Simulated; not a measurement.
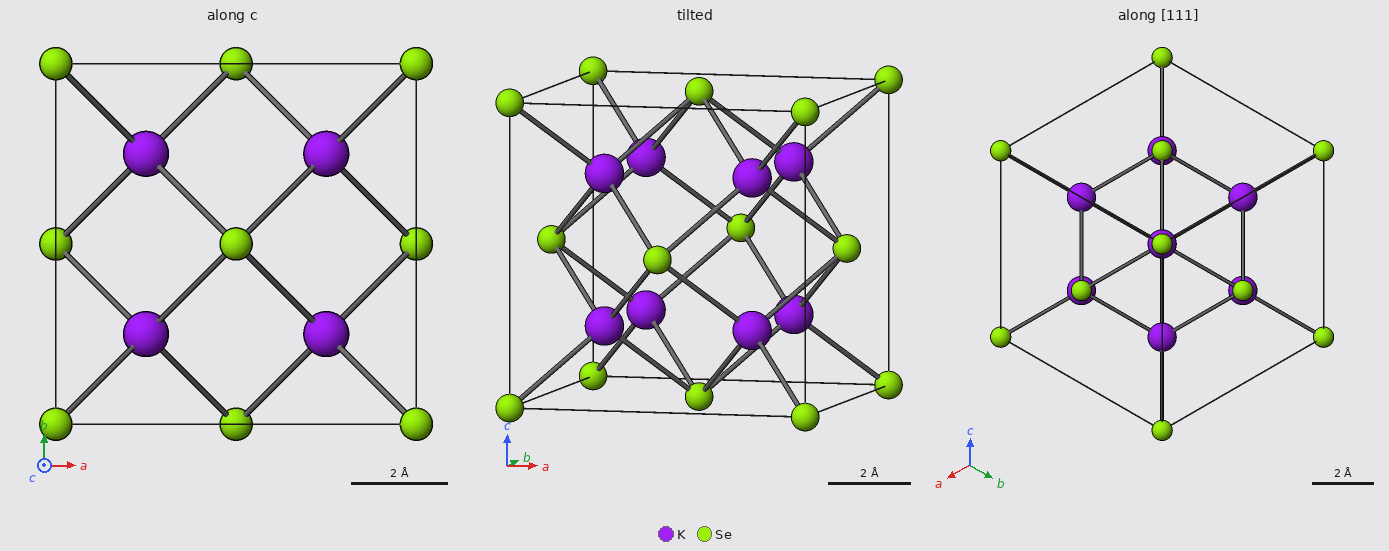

This ball-and-stick model is shown along the c axis, slightly off an axis and along [111]. The frame is the conventional unit cell; atoms at its boundary are shown with their periodic copies.

Size of the cell: a = 7.56 Å, b = 7.56 Å, c = 7.56 Å, α = 90.00°, β = 90.00°, γ = 90.00°.

Read off the composition.

K$_{2}$Se. The cell holds 8 K, 4 Se, counting shared atoms by their share.

Space group?

Fm-3m (No. 225), with K on 8c and Se on 4a.

Which textbook structure type do you recognise?

Antifluorite.

Describe the connectivity.

The bonds build a three-dimensional framework.

It derives from a structure as deposited in the Crystallography Open Database. The cell was then strained or its atoms displaced on purpose. The program was used for an electronic-structure calculation on it.

Timing: the PBEsol single point behind this (3 atoms in its input) took 1.3 s of wall time on one thread (processor not recorded). The program was a development build.
